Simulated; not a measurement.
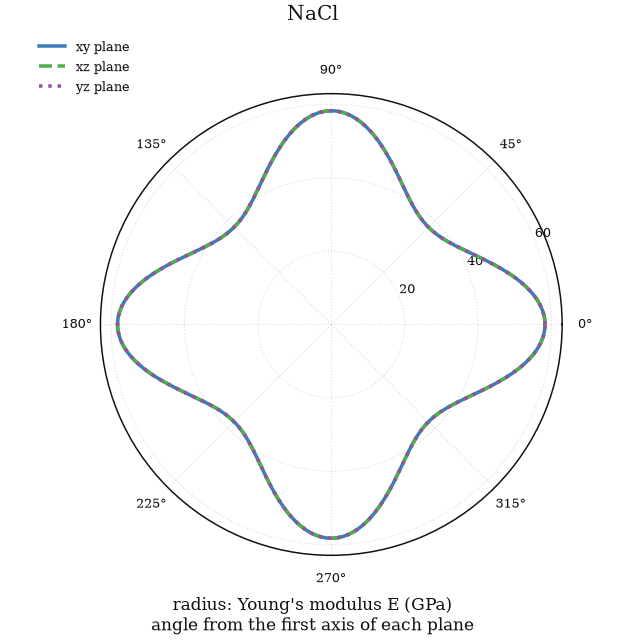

Plotted: Young's modulus as a function of direction in the xy, xz and yz planes for NaCl, space group Fm-3m (No. 225).

Structure:
```yaml
crystal:
  lattice:
    - [0.00000, 2.79406, 2.79406]
    - [2.79406, 0.00000, 2.79406]
    - [2.79406, 2.79406, 0.00000]
  atoms:
    - { symbol: Cl, position: [0.50000, 0.50000, 0.50000] }
    - { symbol: Na, position: [0.00000, 0.00000, 0.00000] }
```

Method: all-electron LAPW DFT, no spin polarisation; elastic constants in Voigt order on the axes of the given cell. Level: PBE.

| setting | value |
| --- | --- |
| k mesh | 6×6×6 |
| occupations | Fermi–Dirac |
| smearing width | 0.05 eV |
| potentials | all electron LAPW, scalar relativistic |
| wave cutoff | 181 eV |
| density cutoff | 723.9 eV |
| program settings | basis error eV/atom 0.001 |

### How anisotropic is Young's modulus?

Over all directions E runs from 33 to 58 GPa, a ratio of 1.74.

### What is E along the Cartesian axes and along their diagonal?

E is 58 GPa along x, y and z alike, and 33 GPa along the body diagonal x + y + z.

Time and hardware: the PBE elastic-constant run behind this (2 atoms in its input) took 17 s of wall time on one thread of Arm Neoverse V1, with a peak memory of 0.28 GiB. The host was shared with other jobs. The program was a development build.
